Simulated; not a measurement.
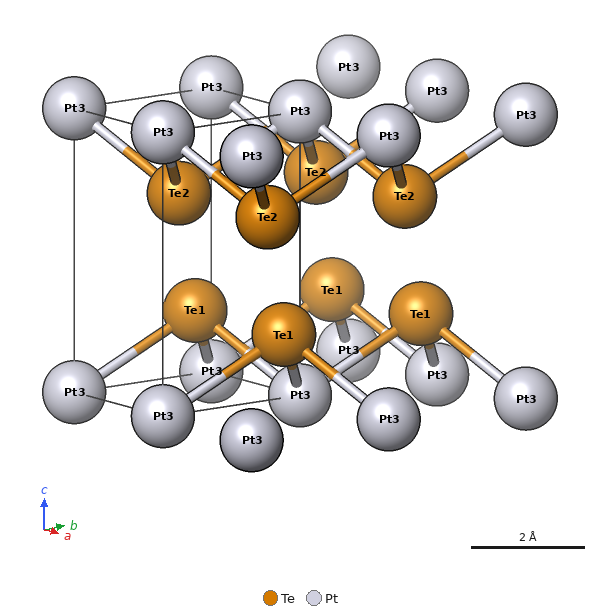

*The structure as given in the input (ball-and-stick view of the cell of the calculation, repeated 2 × 2 × 1, seen slightly off an axis; atoms are numbered from 1 in the order of the input).*

**PtTe₂: single-point calculation**

PtTe₂ (3 atoms in the cell), computed with DFT, PBE, dispersion d3bj, plane waves, PAW, no spin polarisation.

The structure derives from an entry of the Crystallography Open Database. Some settings of this run were made unusual or wrong on purpose. Figures and captions count atoms from 1; the log counts them from 0 in places.

## Input
```yaml
crystal:
  lattice:
    - [4.0533413718, 0.0, 0.0]
    - [-2.0266706859, 3.5102965982, 0.0]
    - [0.0, 0.0, 5.0909628896]
  atoms:
    - { symbol: Te, position: [0.3333333333, 0.6666666667, 0.2670610959] }
    - { symbol: Te, position: [0.6666666667, 0.3333333333, 0.7329389041] }
    - { symbol: Pt, position: [0.0, 0.0, 0.0] }
basis:
  ecutwfc: 420
kpoints:
  mp_grid: { grid: [9, 9, 7] }
hamiltonian:
  xc: pbe
  dispersion: d3bj
scf:
  occupations: { method: gaussian, width: 0.1 }
  convergence: { dr2_threshold: 1.0e-20 }
  max_iter: 60
output:
  forces: true
  eigenvalues: true
  stress: true
```

Hardware: 2 threads of Arm Neoverse V1, 24 GiB of memory available, shared host.

Launched with:
```bash
dft run input.yaml --threads 2 --pin off --max-ram 5632MiB --backend cpu --events-out ev --progress --plain --runs-dir out
```

## The program's output
```
Engine: dft, aarch64-unknown-linux-gnu
Pseudopotentials: kind: paw
Pseudopotential: Te, paw, valence charge 16, recommended cutoff 420 eV (normal), Te.paw
Pseudopotential: Pt, paw, valence charge 18, recommended cutoff 420 eV (normal), Pt.paw
Functional definition: PBE
  parameter kappa = 0.804
  parameter beta = 0.06672455060314922
  exchange = pbe_x(kappa = kappa, mu = beta*pi^2/3)
  correlation = pbe_c(beta = beta)
Crystal: 3 atoms, lattice volume = 72.436 Å³
Basis set: ecut = 420 eV, 1397 PW (Γ), exchange–correlation on 60×60×72 points (8 copies of the dense FFT grid, shifted against one another)
Bands: 30, of which v1, the nominal top of the filled ones, is band 25 counted from 1 (24 counted from 0)
Symmetry: 12 space group operations
Space group: P-3m1 (ITA 164), of the structure as read, at distance tolerance 4.2e-5 Å
k-points: 69 of 567
Non-local potential: Te, projectors of the file, l = 0: 2, l = 1: 2, l = 2: 2, l = 3: 2
Non-local potential: Pt, projectors of the file, l = 0: 3, l = 1: 2, l = 2: 2, l = 3: 1
PAW form: soft (Blöchl's): semilocal exchange-correlation on the pseudo side does not see the compensation charge
PAW one-centre angular grid: Te, 590 points (default); XC on 64 Gauss nodes
PAW one-centre angular grid: Pt, 590 points (default); XC on 64 Gauss nodes
Initial density: superposition of atomic densities (neutral atoms: chi_scale 0, normalization atom), corrected by the library's trained network
Initial wavefunctions: pseudopotential atomic-orbital guess
Functional: x = pbe(κ = 0.804, μ = 0.2195149727645171), c = pbe(β = 0.06672455060314922)
SCF iter   1: F=—  HF=-26485.742627 eV  |F-HF|=—  |Δ(HF+E_count)|=         —  Δρ=3.09e-3  dr2=6.93e-3  ethr=1.77e-3  ⟨swp⟩=6.2  Hψ=8848  notcnv=0
preconditioner: auto → Kerker (q_TF=auto, 2.565 Å⁻¹)  [metal: Δε(μ)=0.039 eV  Ē_g=8.960 eV  σ=0.100 eV  W_gap=0.21  n_scr=22 (ndim 8)  ℏωp=20.5 eV  f_vac=0.010  D(μ)=1.28/eV (n_scr^D=2)]
SCF iter   2: F=—  HF=-26485.741882 eV  |F-HF|=—  |Δ(HF+E_count)|=   7.45e-4  Δρ=1.26e-3  dr2=1.42e-3  ethr=1.39e-5  ⟨swp⟩=2.0  Hψ=3370  notcnv=0
SCF iter   3: F=—  HF=-26485.741928 eV  |F-HF|=—  |Δ(HF+E_count)|=   4.68e-5  Δρ=5.91e-4  dr2=4.22e-4  ethr=2.84e-6  ⟨swp⟩=2.0  Hψ=2477  notcnv=0
SCF iter   4: F=—  HF=-26485.741929 eV  |F-HF|=—  |Δ(HF+E_count)|=   6.62e-7  Δρ=1.01e-4  dr2=2.17e-5  ethr=8.43e-7  ⟨swp⟩=2.0  Hψ=2655  notcnv=0
SCF iter   5: F=—  HF=-26485.741931 eV  |F-HF|=—  |Δ(HF+E_count)|=   1.66e-6  Δρ=4.15e-5  dr2=2.03e-6  ethr=4.33e-8  ⟨swp⟩=2.0  Hψ=2647  notcnv=0
SCF iter   6: F=—  HF=-26485.741934 eV  |F-HF|=—  |Δ(HF+E_count)|=   3.00e-6  Δρ=1.52e-5  dr2=2.94e-7  ethr=4.05e-9  ⟨swp⟩=3.0  Hψ=3551  notcnv=0
SCF iter   7: F=—  HF=-26485.741934 eV  |F-HF|=—  |Δ(HF+E_count)|=   1.03e-7  Δρ=3.96e-6  dr2=1.59e-8  ethr=5.87e-10  ⟨swp⟩=2.0  Hψ=2700  notcnv=0
SCF iter   8: F=—  HF=-26485.741934 eV  |F-HF|=—  |Δ(HF+E_count)|=   2.01e-8  Δρ=1.39e-6  dr2=2.20e-9  ethr=3.19e-11  ⟨swp⟩=2.0  Hψ=2808  notcnv=0
SCF iter   9: F=—  HF=-26485.741934 eV  |F-HF|=—  |Δ(HF+E_count)|=   2.35e-9  Δρ=5.22e-7  dr2=2.88e-10  ethr=4.40e-12  ⟨swp⟩=2.1  Hψ=2877  notcnv=0
SCF iter  10: F=—  HF=-26485.741934 eV  |F-HF|=—  |Δ(HF+E_count)|=  7.28e-11  Δρ=2.33e-7  dr2=5.66e-11  ethr=5.75e-13 (applied; sched 1.00e-12)  ⟨swp⟩=2.0  Hψ=3477  notcnv=0
SCF iter  11: F=—  HF=-26485.741934 eV  |F-HF|=—  |Δ(HF+E_count)|=  7.28e-12  Δρ=7.10e-8  dr2=3.76e-12  ethr=1.13e-13 (applied; sched 1.00e-12)  ⟨swp⟩=3.0  Hψ=3584  notcnv=0  defer=7
SCF iter  12: F=—  HF=-26485.741934 eV  |F-HF|=—  |Δ(HF+E_count)|=  3.64e-12  Δρ=2.37e-8  dr2=5.97e-13  ethr=7.53e-15 (applied; sched 1.00e-12)  ⟨swp⟩=2.0  Hψ=3547  notcnv=0  defer=42
SCF iter  13: F=—  HF=-26485.741934 eV  |F-HF|=—  |Δ(HF+E_count)|=    0.00e0  Δρ=5.25e-9  dr2=2.12e-14  ethr=1.19e-15 (applied; sched 1.00e-12)  ⟨swp⟩=2.0  Hψ=2627  notcnv=0  defer=42
SCF iter  14: F=—  HF=-26485.741934 eV  |F-HF|=—  |Δ(HF+E_count)|=  1.09e-11  Δρ=1.48e-9  dr2=2.13e-15  ethr=4.24e-17 (applied; sched 1.00e-12)  ⟨swp⟩=2.0  Hψ=2791  notcnv=0  defer=42
SCF iter  15: F=—  HF=-26485.741934 eV  |F-HF|=—  |Δ(HF+E_count)|=  1.46e-11  Δρ=3.69e-10  dr2=1.08e-16  ethr=4.27e-18 (applied; sched 1.00e-12)  ⟨swp⟩=2.0  Hψ=2784  notcnv=0  defer=42
SCF iter  16: F=—  HF=-26485.741934 eV  |F-HF|=—  |Δ(HF+E_count)|=  1.46e-11  Δρ=8.27e-11  dr2=6.66e-18  ethr=9.19e-19 (applied; sched 1.00e-12)  ⟨swp⟩=1.9  Hψ=2322  notcnv=0  defer=42
SCF iter  17: F=—  HF=-26485.741934 eV  |F-HF|=—  |Δ(HF+E_count)|=  7.28e-12  Δρ=2.17e-11  dr2=3.35e-19  ethr=9.19e-19 (applied; sched 1.00e-12)  ⟨swp⟩=1.0  Hψ=2028  notcnv=0  defer=42
SCF iter  18: F=—  HF=-26485.741934 eV  |F-HF|=—  |Δ(HF+E_count)|=    0.00e0  Δρ=8.74e-12  dr2=6.40e-20  ethr=9.19e-19 (applied; sched 1.00e-12)  ⟨swp⟩=1.0  Hψ=2028  notcnv=0  defer=42
SCF iter  19: F=-26485.741934 eV  HF=-26485.741934 eV  |F-HF|=3.64e-12  |Δ(HF+E_count)|=  3.64e-12  Δρ=2.91e-12  dr2=8.69e-21  ethr=1.00e-12  ⟨swp⟩=3.6  Hψ=5452  notcnv=0
SCF 1 converged in 19 iterations: F = -26485.741934 eV  dr2 = 8.69e-21
  greatest PAW one-centre occupation: 1.000 electrons in one spin orbital (limit 2), on the Pt atom at site 2 (counted from 0), in its partial waves of l = 0
```

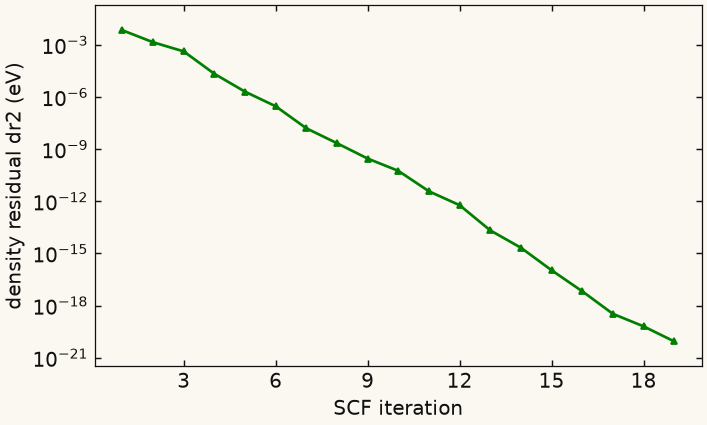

*Convergence of the self-consistent field: density residual dr2 against the SCF iteration.*

The residual falls at every step.

```
SCF converged after 19 iterations
Free energy (F): -26485.741934 eV
Harris-Foulkes:  -26485.741934 eV  (|F-HF|=3.64e-12)
Internal energy: -26485.735506 eV  (E = F + TS)
E sigma→0 (E₀):  -26485.738720 eV
Entropy (-TS):   -0.006428 eV (-2.143 meV/atom)
Fermi energy:    13.987551 eV
--- Per-component energies (eV) ---
  E_band       = -685.949434
  E_kinetic    = 1001.630918
  E_local      = -4342.677373  (includes V_loc(G=0)·N_el)
  E_nonlocal   = -421.354588
  E_hartree    = 2319.676616
  E_xc         = -511.990192
  E_vxc        = -513.379764  (∫ρ·V_xc dr)
  E_paw        = -18779.311532  (= ΣΔE_a)
  E_vpaw       = -1049.521726  (= ΣTr[D̂ρ^β])
  E_aug_tail   = -0.000133  (compensation charges beyond the density's cutoff)
  E_ewald      = -5750.010788
  E_disp       = -1.698433  (pairwise vdW)
  E_smearing   = -0.006428  (= −TS)
  E_closure    = 0.000000  (closes the sum)
  Σ components = -26485.741934   (vs F -26485.741934, Δ=0.00e0)
--- Forces (eV/Å), atoms counted from 1 ---
  atom   1  Te    -0.00000000    -0.00000000    -0.02640783
  atom   2  Te     0.00000000     0.00000000     0.02640783
  atom   3  Pt    -0.00000000     0.00000000     0.00000000
  max |Σ_I F_I| component: 2.89e-19 eV/Å
--- Stress (GPa, compression-positive) ---
       -0.035163      -0.000000      -0.000000
       -0.000000      -0.035163      -0.000000
       -0.000000      -0.000000       0.094013
  P = ⅓ Tr σ = 0.0079 GPa (0.079 kbar)
--- Band table (eV; the first three rows and the last of 69) ---
  k-point 0: bands = ["-85.0509", "-39.3121", "-39.3121", "-39.2283", "-23.5804", "-23.5804", "-23.5668", "-23.5595", "-23.5591", "-23.5591", "-23.5578", "-23.5578", "-23.5490", "-23.5490", "-0.0792", "3.5386", "7.2646", "8.3630", "8.3630", "10.3218", "10.3218", "11.3618", "13.5230", "13.5230", "14.7786", "14.7786", "15.6060", "16.6304", "18.2133", "20.0005"]
  k-point 1: bands = ["-85.0509", "-39.3121", "-39.3121", "-39.2283", "-23.5796", "-23.5796", "-23.5667", "-23.5611", "-23.5611", "-23.5596", "-23.5562", "-23.5562", "-23.5494", "-23.5494", "0.0265", "3.1622", "7.7187", "8.3855", "8.3855", "10.3118", "10.3118", "11.3881", "13.2929", "13.2929", "15.0367", "15.0860", "15.0860", "16.7878", "18.6500", "19.8634"]
  k-point 2: bands = ["-85.0509", "-39.3121", "-39.3121", "-39.2283", "-23.5775", "-23.5775", "-23.5665", "-23.5637", "-23.5637", "-23.5598", "-23.5547", "-23.5547", "-23.5504", "-23.5504", "0.3382", "2.3878", "8.4376", "8.4376", "8.6757", "10.2919", "10.2919", "11.4756", "12.9252", "12.9252", "13.9046", "15.6755", "15.6755", "17.3433", "19.3362", "19.4910"]
  k-point 68: bands = ["-85.0508", "-39.3142", "-39.3142", "-39.2281", "-23.5739", "-23.5711", "-23.5711", "-23.5588", "-23.5574", "-23.5574", "-23.5560", "-23.5553", "-23.5546", "-23.5546", "2.2916", "2.2916", "7.9337", "7.9337", "8.1415", "9.8169", "10.0557", "10.0557", "10.6050", "11.3594", "11.3594", "16.5324", "16.5324", "19.6973", "20.9116", "21.0585"]
```

## What the run reported

```json
{"quantity": "outcome", "value": "converged"}
{"quantity": "space group (tolerance 0.01 Å)", "value": "P-3m1 (164)"}
{"quantity": "electrons treated", "value": "50"}
{"quantity": "free energy", "value": "−26485.7419 eV"}
{"quantity": "Fermi energy", "value": "13.988 eV"}
{"quantity": "gap on the k-point mesh", "value": "none (metallic)"}
{"quantity": "pressure", "value": "0.01 GPa"}
{"quantity": "largest force (length of the vector)", "value": "0.026 eV/Å"}
{"quantity": "wall time", "value": "7.1 s (CPU time 14 s)"}
{"quantity": "peak memory", "value": "0.41 GiB"}
```

## Remarks

The input was spoiled on purpose: an extremely tight threshold (`scf.convergence.dr2_threshold`). The threshold was met all the same, at the cost of more iterations.
